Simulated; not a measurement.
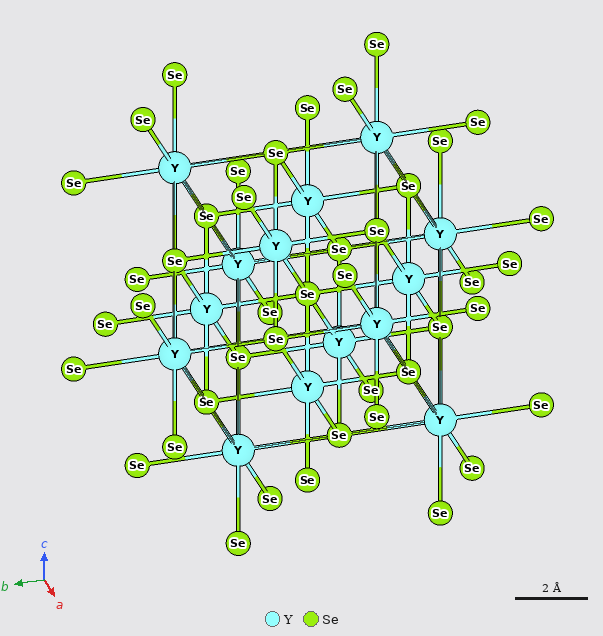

Crystal structure, ball-and-stick style, seen from a general direction. Thin lines show the conventional unit cell, with boundary atoms drawn in all their periodic places. Some neighbours outside the box are added.

Notes on the structure:

- This is YSe.
- Space group Fm-3m (No. 225), lattice face-centred cubic.
- It belongs to the family called rock salt (NaCl type).
- The cell comprises 4 formula units: 4 Y, 4 Se.
- Y bonds to six Se in an octahedral arrangement at about 3.0 Å. Se is coordinated by six Y in an octahedral arrangement at about 3.0 Å.
- The bonds build a three-dimensional framework.

Origin of the cell: a structure as deposited in the Crystallography Open Database. The cell was then strained or its atoms displaced on purpose. It was run through an electronic-structure code as a DFT input.

At this level of theory the run's own cell isn't at rest (stretched, at -6 GPa), so its distances can differ from those at equilibrium, the more so the softer the solid.

The r2SCAN single point behind this (2 atoms in its input) took 16 s (wall time) on one thread of Arm Neoverse V1, with a peak memory of 0.53 GiB. The host was shared, so the time is rough. The program was a development build.
